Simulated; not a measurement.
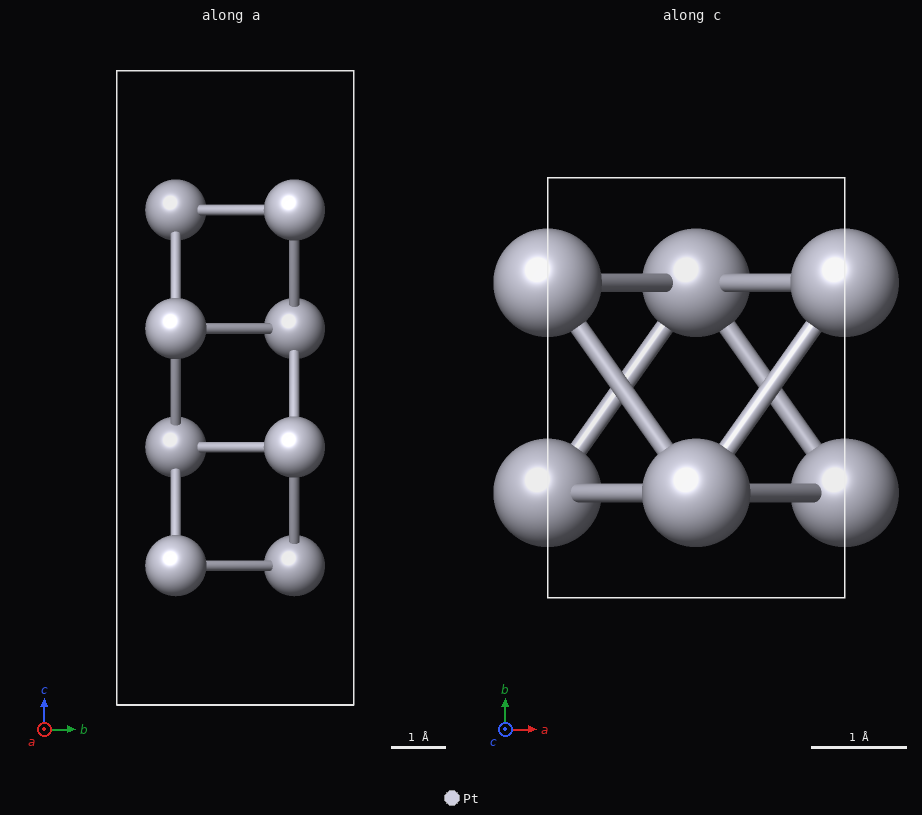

An orthographic ball-and-stick view of the structure, along the a axis and along the c axis. Thin lines show the conventional unit cell, with boundary atoms drawn in all their periodic places.

Pt, space group Cmme (No. 67), a = 3.14 Å, b = 4.44 Å, c = 11.88 Å, α = 90.00°, β = 90.00°, γ = 90.00°.

Method used: unnamed code, DFT r2SCAN, scalar-relativistic, plane waves, PAW. It ran with plane-wave cutoff 500 eV, k-points about 0.11 Å⁻¹ apart, Gaussian smearing of 0.15 eV, no spin polarisation.

**Is it conducting or gapped at this level?**

No gap: in this calculation bands cross the Fermi level.

**Give the pressure and its sign.**

The computed pressure is -6.0 GPa (stretched: it would shrink). The stress isn't hydrostatic: its largest component is 9.5 GPa in size.

The cell started as a structure listed in the Materials Project. The crystal was then opened or pressed together across a cut. It was the input of a calculation with the program.

At this level of theory the run's own cell isn't at rest (stretched, at -6 GPa), so its distances can differ from those at equilibrium, the more so the softer the solid.

Cost: the r2SCAN single point behind this (4 atoms in its input) took 35 s of wall time on 2 threads of AMD EPYC 9R45 (Zen 5), with a peak memory of 1.8 GiB. Command: `dft run input.yaml --threads 2 --pin off --max-ram 5120MiB --backend cpu --events-out ev --progress --plain --runs-dir out`. The host was shared, and the program was a development build.
